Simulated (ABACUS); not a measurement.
## Sm: single-point calculation at one volume of an equation of state (part 2 of 2)

Continued. System: Sm (1 atom in the cell). Method: Kohn-Sham DFT of a periodic cell, PBE, PseudoDojo NC SR 0.4.1 PBE standard, lanthanides 3+ (f in core), spin-polarised (ABACUS 3.10.1); cutoff 680.28 eV, 10×10×10 k-mesh, fermi-dirac of 0.05 eV, collinear spins. The structure derives from a Materials Project entry. It belongs to a series of runs on one base structure; here: volume scaled by 1.06.

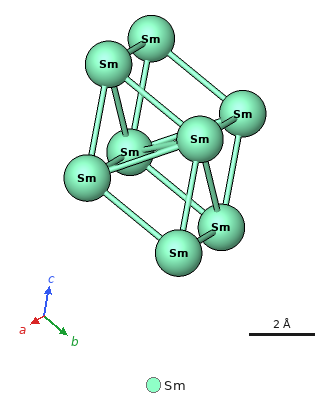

Figure 1. The structure (ball-and-stick view of the cell of the calculation, seen slightly off an axis).

The program's output, continued
```
 PW ALGORITHM --------------- ION=   1  ELEC=   2--------------------------------
          total magnetism (Bohr mag/cell) = 0.0280029101382
       absolute magnetism (Bohr mag/cell) = 0.0463276272769
                        nelec for spin up = 5.51400145507
                      nelec for spin down = 5.48599854493

 Density error is 0.00160810801442
                          Error Threshold = 5.71680886463e-05
----------------------------------------------------------
     Energy           Rydberg                 eV
----------------------------------------------------------
 E_KohnSham     -80.1326551950       -1090.2607065209
 E_Harris       -80.2375001626       -1091.6871954867
 E_Fermi        0.7251480667         9.8661456009
----------------------------------------------------------

 PW ALGORITHM --------------- ION=   1  ELEC=   3--------------------------------
          total magnetism (Bohr mag/cell) = 0.0198958374234
       absolute magnetism (Bohr mag/cell) = 0.0198958374234
                        nelec for spin up = 5.50994791871
                      nelec for spin down = 5.49005208129

 Density error is 0.000336428009103
                          Error Threshold = 1.46191637674e-05
----------------------------------------------------------
     Energy           Rydberg                 eV
----------------------------------------------------------
 E_KohnSham     -80.1327579245       -1090.2621042277
 E_Harris       -80.2006616709       -1091.1859820946
 E_Fermi        0.7242589785         9.8540489354
----------------------------------------------------------

 PW ALGORITHM --------------- ION=   1  ELEC=   4--------------------------------
          total magnetism (Bohr mag/cell) = -0.0110599942481
       absolute magnetism (Bohr mag/cell) = 0.0111285348965
                        nelec for spin up = 5.49447000288
                      nelec for spin down = 5.50552999712

 Density error is 1.84348061645e-05
                          Error Threshold = 3.05843644639e-06
----------------------------------------------------------
     Energy           Rydberg                 eV
----------------------------------------------------------
 E_KohnSham     -80.1328511277       -1090.2633723227
 E_Harris       -80.1322869326       -1090.2556960546
 E_Fermi        0.7228413143         9.8347606240
----------------------------------------------------------

 PW ALGORITHM --------------- ION=   1  ELEC=   5--------------------------------
          total magnetism (Bohr mag/cell) = -0.00189370611431
       absolute magnetism (Bohr mag/cell) = 0.00245659668918
                        nelec for spin up = 5.49905314694
                      nelec for spin down = 5.50094685306

 Density error is 5.58554168592e-06
                          Error Threshold = 1.6758914695e-07
----------------------------------------------------------
     Energy           Rydberg                 eV
----------------------------------------------------------
 E_KohnSham     -80.1328605242       -1090.2635001688
 E_Harris       -80.1316772444       -1090.2474008204
 E_Fermi        0.7228136994         9.8343849049
----------------------------------------------------------

 PW ALGORITHM --------------- ION=   1  ELEC=   6--------------------------------
          total magnetism (Bohr mag/cell) = 0.00433704320869
       absolute magnetism (Bohr mag/cell) = 0.00434864773758
                        nelec for spin up = 5.5021685216
                      nelec for spin down = 5.4978314784

 Density error is 2.82589640134e-07
                          Error Threshold = 5.07776516902e-08
----------------------------------------------------------
     Energy           Rydberg                 eV
----------------------------------------------------------
 E_KohnSham     -80.1328626482       -1090.2635290665
 E_Harris       -80.1334036536       -1090.2708898233
 E_Fermi        0.7228352249         9.8346777744
----------------------------------------------------------

 PW ALGORITHM --------------- ION=   1  ELEC=   7--------------------------------
          total magnetism (Bohr mag/cell) = 0.000690912232438
       absolute magnetism (Bohr mag/cell) = 0.000776817590733
                        nelec for spin up = 5.50034545612
                      nelec for spin down = 5.49965454388

 Density error is 1.23950464564e-08
                          Error Threshold = 2.56899672849e-09
----------------------------------------------------------
     Energy           Rydberg                 eV
----------------------------------------------------------
 E_KohnSham     -80.1328633195       -1090.2635382011
 E_Harris       -80.1328997834       -1090.2640343171
 E_Fermi        0.7228208608         9.8344823396
----------------------------------------------------------

 PW ALGORITHM --------------- ION=   1  ELEC=   8--------------------------------
          total magnetism (Bohr mag/cell) = -4.8200857822e-05
       absolute magnetism (Bohr mag/cell) = 9.58187372652e-05
                        nelec for spin up = 5.49997589957
                      nelec for spin down = 5.50002410043

 Density error is 1.77190924834e-09
                          Error Threshold = 1.12682240513e-10
----------------------------------------------------------
     Energy           Rydberg                 eV
----------------------------------------------------------
 E_KohnSham     -80.1328633462       -1090.2635385634
 E_KS(sigma->0) -80.1324727159       -1090.2582237663
 E_Harris       -80.1328101915       -1090.2628153572
 E_band         -7.4334512703        -101.1372930809
 E_one_elec     -14.5110899032       -197.4335068733
 E_Hartree      10.3636244525        141.0043444865
 E_xc           -19.9034930679       -270.8009158274
 E_Ewald        -56.0811235671       -763.0228307550
 E_entropy(-TS) -0.0007812605        -0.0106295943
 E_descf        0.0000000000         0.0000000000
 E_exx          0.0000000000         0.0000000000
 E_Fermi        0.7228192311         9.8344601675
----------------------------------------------------------

 charge density convergence is achieved
 final etot is -1090.2635386 eV
 EFERMI = 9.8344601675 eV

 STATE ENERGY(eV) AND OCCUPATIONS    NSPIN == 2
SPIN UP :
 1/26 kpoint (Cartesian) = 0.0000 0.0000 0.0000 (1459 pws)
       1       -31.3956     0.00100000
       2       -10.4225     0.00100000
       3       -10.4225     0.00100000
       4       -10.4219     0.00100000
       5        5.53119     0.00100000
       6        11.3750    4.15674e-17
       7        11.3750    4.15674e-17
       8        11.4044    2.31249e-17
       9        13.5030    1.36550e-35
      10        13.5482    5.52836e-36

 2/26 kpoint (Cartesian) = 0.026984 0.0000 -0.019148 (1437 pws)
       1       -31.3890     0.00800000
       2       -10.4969     0.00800000
       3       -10.4320     0.00800000
       4       -10.4312     0.00800000
       5        5.78953     0.00800000
       6        11.1327    4.22961e-14
       7        11.4963    2.93896e-17
       8        11.5170    1.94558e-17
       9        13.3745    1.42673e-33
      10        13.4149    6.35870e-34

 3/26 kpoint (Cartesian) = 0.053968 0.0000 -0.038296 (1429 pws)
       1       -31.3714     0.00800000
       2       -10.6867     0.00800000
       3       -10.4567     0.00800000
       4       -10.4551     0.00800000
       5        6.47579     0.00800000
       6        10.6580    5.61927e-10
       7        11.6692    9.26813e-19
       8        11.6959    5.42535e-19
       9        13.3143    4.76048e-33
      10        13.3382    2.95401e-33

 4/26 kpoint (Cartesian) = 0.080952 0.0000 -0.057445 (1434 pws)
       1       -31.3497     0.00800000
       2       -10.9115     0.00800000
       3       -10.4870     0.00800000
       4       -10.4842     0.00800000
       5        7.28580     0.00800000
       6        10.4461    3.89566e-08
       7        11.5350    1.35583e-17
       8        11.5687    6.90906e-18
       9        13.8526    1.00471e-37
      10        13.8560    9.38255e-38

 5/26 kpoint (Cartesian) = 0.10794 0.0000 -0.076593 (1431 pws)
       1       -31.3319     0.00800000
       2       -11.0862     0.00800000
       3       -10.5112     0.00800000
       4       -10.5075     0.00800000
       5        7.75855     0.00800000
       6        10.7971    3.48120e-11
       7        11.2962    1.60890e-15
       8        11.3306    8.08175e-16
       9        14.7017    4.23788e-45
      10        14.7139    3.31500e-45

 6/26 kpoint (Cartesian) = 0.13492 0.26984 0.095741 (1458 pws)
       1       -31.3251     0.00400000
       2       -11.1515     0.00400000
       3       -10.5203     0.00400000
       4       -10.5164     0.00400000
       5        7.85912     0.00400000
       6        11.1424    1.74404e-14
       7        11.1971    5.83945e-15
       8        11.2312    2.95002e-15
       9        15.1502    2.69362e-49
      10        15.1708    1.78166e-49

[... levels at 46 further k points ...]

------------------------------------------------------------------------------------------
 TOTAL-FORCE (eV/Angstrom)
------------------------------------------------------------------------------------------
                       Sm1         0.0000000000         0.0000000000         0.0000000000
------------------------------------------------------------------------------------------

----------------------------------------------------------------
 TOTAL-STRESS (KBAR)
----------------------------------------------------------------
       -25.2523640950        -0.0000000000         0.0000000000
        -0.0000000000       -25.2523640950        -0.0000000000
         0.0000000000         0.0000000000       -24.2313991762
----------------------------------------------------------------
 TOTAL-PRESSURE: -24.912042 KBAR

 --------------------------------------------
 !FINAL_ETOT_IS -1090.2635385634498562 eV
 --------------------------------------------
```

This output came from the following input.

Input
```
INPUT_PARAMETERS
suffix              Sm
calculation         scf
basis_type          pw
pseudo_dir          ./
symmetry            1
dft_functional      pbe
ecutwfc             50
pseudo_rcut         10
nspin               2
nbands              10
ks_solver           dav
smearing_method     fd
smearing_sigma      0.00367493
scf_thr             1e-08
scf_nmax            100
mixing_type         broyden
mixing_beta         0.4
cal_force           1
cal_stress          1
kpar                4
```

File STRU
```
ATOMIC_SPECIES
Sm 150.3600 Sm.upf

LATTICE_CONSTANT
1.8897261246

LATTICE_VECTORS
-1.8529455115 1.8529455115 2.6112153772
1.8529455115 -1.8529455115 2.6112153772
1.8529455115 1.8529455115 -2.6112153772

ATOMIC_POSITIONS
Direct

Sm
0.0
1
0.0000000000 0.0000000000 0.0000000000 1 1 1 mag 0
```

File KPT
```
K_POINTS
0
Gamma
10 10 10 0 0 0
```

Launch command:
```bash
OMP_NUM_THREADS=1 mpirun -np 4 abacus > log
```

Results in brief

| quantity | value |
| --- | --- |
| outcome | converged |
| space group (tolerance 0.01 Å) | I4/mmm (139) |
| electrons treated | 11 |
| free energy | −1090.2635 eV |
| Fermi energy | 9.834 eV |
| gap on the k-point mesh | none (metallic) |
| net moment of the cell | 0.00 μB |
| integrated absolute moment | 0.00 μB |
| pressure | −2.49 GPa |
| largest force (length of the vector) | under 0.001 eV/Å |
| hardware | 4 threads of Intel Xeon (Granite Rapids), 64 GiB of memory available, shared host |
| wall time | 5.4 s (CPU time 21 s) |
| peak memory | 0.32 GiB |

Points of doubt noted for this run: f electrons in core.
